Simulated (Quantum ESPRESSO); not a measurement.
# Si (Im-3m) in Quantum ESPRESSO: reference runs

Aim: a first look at Si with PBE, on the cell as given and on a disturbed one.

All numbers are computed with Quantum ESPRESSO 7.5; they aren't measurements. Logs are shortened: lines on timing, memory, paths and dates and some standing lists are left out, and cuts for length are marked.

### Step 1. Starting point

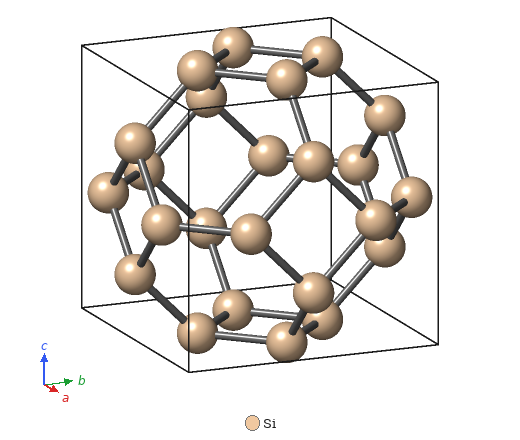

The structure, seen slightly off an axis (silicon light orange).

This isn't the form of Si at room conditions, which is diamond.

### Step 2. Single point, PBE

Contents of pw.in:

```
&CONTROL
  calculation = 'scf'
  prefix = 'pwscf'
  outdir = './tmp'
  pseudo_dir = './pseudo'
  tprnfor = .true.
  tstress = .true.
  disk_io = 'nowf'
/
&SYSTEM
  ibrav = 0
  nat = 6
  ntyp = 1
  ecutwfc = 55
  ecutrho = 440
  nbnd = 19
  occupations = 'smearing'
  smearing = 'fd'
  degauss = 0.00367493
/
&ELECTRONS
  conv_thr = 1.2d-09
  electron_maxstep = 120
  mixing_beta = 0.5
/
ATOMIC_SPECIES
Si    28.0850 Si.pbe-n-rrkjus_psl.1.0.0.UPF
CELL_PARAMETERS angstrom
  -3.3360831900    3.3360831900    3.3360831900
   3.3360831900   -3.3360831900    3.3360831900
   3.3360831900    3.3360831900   -3.3360831900
ATOMIC_POSITIONS crystal
Si     0.5000000000    0.7500000000    0.2500000000
Si     0.2500000000    0.7500000000    0.5000000000
Si     0.2500000000    0.5000000000    0.7500000000
Si     0.5000000000    0.2500000000    0.7500000000
Si     0.7500000000    0.5000000000    0.2500000000
Si     0.7500000000    0.2500000000    0.5000000000
K_POINTS automatic
6 6 6 0 0 0
```

Potentials or basis: SSSP 1.3 efficiency PBE.

On the command line:

```
$ OMP_NUM_THREADS=1 pw.x -in pw.in > pw.out
```

pw.out:

```text
This program is part of the open-source Quantum ESPRESSO suite
     for quantum simulation of materials; please cite
         "P. Giannozzi et al., J. Phys.:Condens. Matter 21 395502 (2009);
         "P. Giannozzi et al., J. Phys.:Condens. Matter 29 465901 (2017);
         "P. Giannozzi et al., J. Chem. Phys. 152 154105 (2020);
     in publications or presentations arising from this work. More details at

     Message from routine setup:
     using ibrav=0 with symmetry is DISCOURAGED, use correct ibrav instead

     G-vector sticks info
     --------------------
     sticks:   dense  smooth     PW     G-vecs:    dense   smooth      PW
     Sum        3941    1963    619               156355    55145    9693

     Using Slab Decomposition

     bravais-lattice index     =            0
     lattice parameter (alat)  =      10.9193  a.u.
     unit-cell volume          =    1002.2296 (a.u.)^3
     number of atoms/cell      =            6
     number of atomic types    =            1
     number of electrons       =        24.00
     number of Kohn-Sham states=           19
     kinetic-energy cutoff     =      55.0000  Ry
     charge density cutoff     =     440.0000  Ry
     scf convergence threshold =      1.2E-09
     mixing beta               =       0.5000
     number of iterations used =            8  plain     mixing
     Exchange-correlation= PBE
                           (   1   4   3   4   0   0   0)

     celldm(1)=  10.919339  celldm(2)=   0.000000  celldm(3)=   0.000000
     celldm(4)=   0.000000  celldm(5)=   0.000000  celldm(6)=   0.000000

     crystal axes: (cart. coord. in units of alat)
               a(1) = (  -0.577350   0.577350   0.577350 )
               a(2) = (   0.577350  -0.577350   0.577350 )
               a(3) = (   0.577350   0.577350  -0.577350 )

     reciprocal axes: (cart. coord. in units 2 pi/alat)
               b(1) = ( -0.000000  0.866025  0.866025 )
               b(2) = (  0.866025 -0.000000  0.866025 )
               b(3) = (  0.866025  0.866025  0.000000 )

     PseudoPot. # 1 for Si read from file:
     Si.pbe-n-rrkjus_psl.1.0.0.UPF
     Pseudo is Ultrasoft + core correction, Zval =  4.0
     Generated using "atomic" code by A. Dal Corso  v.5.1
     Using radial grid of 1141 points,  6 beta functions with:
                l(1) =   0
                l(2) =   0
                l(3) =   1
                l(4) =   1
                l(5) =   2
                l(6) =   2
     Q(r) pseudized with 0 coefficients

     atomic species   valence    mass     pseudopotential
     Si                4.00    28.08500     Si( 1.00)

     48 Sym. Ops., with inversion, found

   Cartesian axes

     site n.     atom                  positions (alat units)
         1        Si     tau(   1) = (   0.2886751   0.0000000   0.5773503  )
         2        Si     tau(   2) = (   0.5773503   0.0000000   0.2886751  )
         3        Si     tau(   3) = (   0.5773503   0.2886751   0.0000000  )
         4        Si     tau(   4) = (   0.2886751   0.5773503   0.0000000  )
         5        Si     tau(   5) = (   0.0000000   0.2886751   0.5773503  )
         6        Si     tau(   6) = (   0.0000000   0.5773503   0.2886751  )

     number of k points=    16  Fermi-Dirac smearing, width (Ry)=  0.0037
                       cart. coord. in units 2pi/alat
        k(    1) = (   0.0000000   0.0000000   0.0000000), wk =   0.0092593
        k(    2) = (   0.1443376   0.1443376   0.0000000), wk =   0.1111111
        k(    3) = (   0.2886751   0.2886751   0.0000000), wk =   0.1111111
        k(    4) = (  -0.4330127  -0.4330127   0.0000000), wk =   0.0555556
        k(    5) = (   0.2886751   0.1443376   0.1443376), wk =   0.2222222
        k(    6) = (   0.4330127   0.2886751   0.1443376), wk =   0.4444444
        k(    7) = (   0.5773503   0.2886751   0.2886751), wk =   0.0740741
        k(    8) = (   0.2886751   0.2886751   0.2886751), wk =   0.0740741
        k(    9) = (   0.4330127   0.4330127   0.2886751), wk =   0.1111111
        k(   10) = (   0.0000000   0.0000000   0.2886751), wk =   0.0555556
        k(   11) = (  -0.0000000  -0.1443376   0.4330127), wk =   0.2222222
        k(   12) = (  -0.8660254  -0.2886751  -0.2886751), wk =   0.1111111
        k(   13) = (  -0.7216878  -0.1443376  -0.2886751), wk =   0.2222222
        k(   14) = (  -0.0000000  -0.0000000   0.5773503), wk =   0.0555556
        k(   15) = (  -0.8660254  -0.1443376  -0.1443376), wk =   0.1111111
        k(   16) = (  -0.8660254  -0.8660254  -0.8660254), wk =   0.0092593

     Dense  grid:   156355 G-vectors     FFT dimensions: (  75,  75,  75)

     Smooth grid:    55145 G-vectors     FFT dimensions: (  54,  54,  54)

     Initial potential from superposition of free atoms

     starting charge      23.9966, renormalised to      24.0000
     Starting wfcs are   24 randomized atomic wfcs

     Self-consistent Calculation

     iteration #  1     ecut=    55.00 Ry     beta= 0.50
     Davidson diagonalization with overlap
     ethr =  1.00E-02,  avg # of iterations =  3.6

     Threshold (ethr) on eigenvalues was too large:
     Diagonalizing with lowered threshold

     Davidson diagonalization with overlap
     ethr =  8.43E-04,  avg # of iterations =  1.1

     total energy              =     -68.41544445 Ry
     estimated scf accuracy    <       0.21878286 Ry

     iteration #  2     ecut=    55.00 Ry     beta= 0.50
     Davidson diagonalization with overlap
     ethr =  9.12E-04,  avg # of iterations =  1.4

     total energy              =     -68.41775488 Ry
     estimated scf accuracy    <       0.03163699 Ry

     iteration #  3     ecut=    55.00 Ry     beta= 0.50
     Davidson diagonalization with overlap
     ethr =  1.32E-04,  avg # of iterations =  7.2

     total energy              =     -68.42066913 Ry
     estimated scf accuracy    <       0.00122812 Ry

     iteration #  4     ecut=    55.00 Ry     beta= 0.50
     Davidson diagonalization with overlap
     c_bands:  1 eigenvalues not converged
     ethr =  5.12E-06,  avg # of iterations =  7.8

     total energy              =     -68.42093053 Ry
     estimated scf accuracy    <       0.00010761 Ry

     iteration #  5     ecut=    55.00 Ry     beta= 0.50
     Davidson diagonalization with overlap
     c_bands:  1 eigenvalues not converged
     ethr =  4.48E-07,  avg # of iterations =  6.4

     total energy              =     -68.42095494 Ry
     estimated scf accuracy    <       0.00001891 Ry

     iteration #  6     ecut=    55.00 Ry     beta= 0.50
     Davidson diagonalization with overlap
     ethr =  7.88E-08,  avg # of iterations =  1.7

     total energy              =     -68.42095546 Ry
     estimated scf accuracy    <       0.00000175 Ry

     iteration #  7     ecut=    55.00 Ry     beta= 0.50
     Davidson diagonalization with overlap
     ethr =  7.31E-09,  avg # of iterations =  2.8

     total energy              =     -68.42095603 Ry
     estimated scf accuracy    <       0.00000008 Ry

     iteration #  8     ecut=    55.00 Ry     beta= 0.50
     Davidson diagonalization with overlap
     ethr =  3.40E-10,  avg # of iterations =  3.8

     End of self-consistent calculation

          k = 0.0000 0.0000 0.0000 (  6819 PWs)   bands (ev):

    -7.4716  -2.9336  -2.9336  -2.7999  -2.7999  -2.7999   1.4470   1.4470
     1.4470   2.2290   2.2290   2.2290   6.3582   6.3582   6.3582   6.8562
     7.1949   7.1949  10.5965

          k = 0.1443 0.1443 0.0000 (  6881 PWs)   bands (ev):

    -7.3335  -4.0758  -3.4872  -2.8827  -2.0603  -1.6531   1.1212   1.2054
     1.7657   2.1028   2.3925   2.6866   5.5144   5.8319   6.5015   7.2214
     7.8827   8.4438   9.8045

          k = 0.2887 0.2887 0.0000 (  6885 PWs)   bands (ev):

    -6.9386  -5.1529  -3.8717  -3.0306  -1.1744  -0.5729   0.7721   0.8135
     1.5769   2.3976   2.5119   3.3287   5.2541   5.7992   6.9024   7.7317
     7.9684   8.1887   8.4632

          k =-0.4330-0.4330 0.0000 (  6890 PWs)   bands (ev):

    -6.5288  -5.7970  -4.0025  -3.0976  -0.6295   0.0893   0.4691   0.6466
     1.0932   2.2421   2.9980   3.6198   5.4858   6.6220   6.9849   7.1176
     7.2710   7.4058   7.9785

          k = 0.2887 0.1443 0.1443 (  6884 PWs)   bands (ev):

    -7.0646  -4.7949  -4.0915  -2.5512  -1.8210  -0.6446   0.5867   1.4462
     1.4785   2.2175   2.7905   2.8507   5.1597   6.0403   6.3248   7.9745
     8.2733   8.3551   8.8299

          k = 0.4330 0.2887 0.1443 (  6910 PWs)   bands (ev):

    -6.5812  -5.6101  -4.4384  -2.4876  -1.2632   0.1853   0.3988   0.8492
     1.4820   2.5215   2.6434   3.1676   5.5590   6.2999   6.7531   7.1735
     7.5387   7.8908   8.5368

          k = 0.5774 0.2887 0.2887 (  6905 PWs)   bands (ev):

    -6.0814  -6.0814  -4.7825  -1.7401  -1.7401  -0.0711   0.6094   1.1005
     2.0696   2.0696   2.7485   2.7485   5.9161   6.4063   6.4063   7.2983
     7.2983   8.2885   9.0350

          k = 0.2887 0.2887 0.2887 (  6900 PWs)   bands (ev):

    -6.6712  -5.1007  -5.1007  -1.7930  -0.7214  -0.7214   0.0412   1.5520
     1.5520   2.2441   2.4715   2.4715   6.2242   6.2242   6.2972   7.2034
     7.2034   9.1640   9.3204

          k = 0.4330 0.4330 0.2887 (  6904 PWs)   bands (ev):

    -6.1954  -5.7869  -5.2185  -1.4587  -0.5783  -0.1531  -0.0753   1.1602
     1.3203   2.1542   2.3858   2.5638   6.5496   6.5592   6.7309   6.7952
     7.4837   8.1230   8.4335

          k = 0.0000 0.0000 0.2887 (  6907 PWs)   bands (ev):

    -7.1997  -4.5680  -2.9791  -2.9714  -2.9714  -0.5517   1.2734   1.2976
     1.2976   1.6564   3.0564   3.0564   4.8059   6.6253   6.6253   7.3819
     7.4669   9.0475   9.0476

          k =-0.0000-0.1443 0.4330 (  6914 PWs)   bands (ev):

    -6.8185  -5.2976  -3.6674  -3.1285  -2.2573   0.3671   0.7011   1.1081
     1.4295   2.3032   3.2163   3.6065   4.7040   6.3863   6.7131   7.5514
     7.8876   7.9372   8.6302

          k =-0.8660-0.2887-0.2887 (  6902 PWs)   bands (ev):

    -6.4159  -5.8380  -3.8902  -3.1990  -1.8373  -0.1175   1.0004   1.3815
     1.5198   2.8049   2.8673   3.8544   5.1873   5.8841   6.2921   7.4739
     8.0715   8.0827   8.2403

          k =-0.7217-0.1443-0.2887 (  6905 PWs)   bands (ev):

    -6.3813  -5.7964  -4.0561  -2.8295  -2.4145  -0.3412   1.0600   1.8306
     2.0501   2.4491   3.4528   3.5662   5.0361   5.7702   6.0658   7.8272
     7.8909   8.3175   8.7429

          k =-0.0000-0.0000 0.5774 (  6907 PWs)   bands (ev):

    -6.4886  -5.6029  -3.2989  -3.2989  -3.1791  -0.4948   1.7966   1.7966
     2.1606   2.2285   4.0067   4.0067   4.4365   5.9463   5.9463   7.7895
     8.2500   8.2884   8.2884

          k =-0.8660-0.1443-0.1443 (  6890 PWs)   bands (ev):

    -6.1365  -5.9144  -3.6234  -3.3746  -2.9740  -0.9218   1.8522   2.0266
     2.5696   3.2820   3.8397   4.1803   4.8125   5.0905   5.3255   7.9262
     8.0105   8.3788   8.5008

          k =-0.8660-0.8660-0.8660 (  6986 PWs)   bands (ev):

    -5.9503  -5.9503  -3.4522  -3.4522  -3.4522  -1.2898   2.4807   2.4807
     2.4807   4.3190   4.3190   4.3190   4.6721   4.6721   4.6721   7.2751
     7.5453   7.9437   8.5746

     the Fermi energy is     4.3640 ev

!    total energy              =     -68.42095607 Ry
     estimated scf accuracy    <          2.2E-10 Ry
     smearing contrib. (-TS)   =      -0.00022039 Ry
     internal energy E=F+TS    =     -68.42073568 Ry

     The total energy is F=E-TS. E is the sum of the following terms:
     one-electron contribution =       1.64059123 Ry
     hartree contribution      =       8.53593901 Ry
     xc contribution           =     -36.85246584 Ry
     ewald contribution        =     -41.74480008 Ry

     convergence has been achieved in   8 iterations

     Forces acting on atoms (cartesian axes, Ry/au):

     atom    1 type  1   force =     0.00000000   -0.00000000    0.00000000
     atom    2 type  1   force =     0.00000000    0.00000000    0.00000000
     atom    3 type  1   force =     0.00000000    0.00000000   -0.00000000
     atom    4 type  1   force =    -0.00000000   -0.00000000   -0.00000000
     atom    5 type  1   force =    -0.00000000    0.00000000   -0.00000000
     atom    6 type  1   force =    -0.00000000   -0.00000000   -0.00000000

     Total force =     0.000000     Total SCF correction =     0.000000

     Computing stress (Cartesian axis) and pressure

          total   stress  (Ry/bohr**3)                   (kbar)     P=       19.27
   0.00013103   0.00000000   0.00000000           19.27        0.00        0.00
   0.00000000   0.00013103   0.00000000            0.00       19.27        0.00
  -0.00000000   0.00000000   0.00013103           -0.00        0.00       19.27

=------------------------------------------------------------------------------=
   JOB DONE.
=------------------------------------------------------------------------------=
```

Wall time 57 s (1 thread of Arm Neoverse V2, shared host); peak memory 0.62 GiB.

What came out:

- Free energy: -930.9145 eV
- Pressure: 1.9 GPa
- Band gap on the k mesh: 0.12 eV, indirect (least direct gap 0.35 eV)

A k mesh can miss the band edges.

(Part 1 of 2 ends here.)
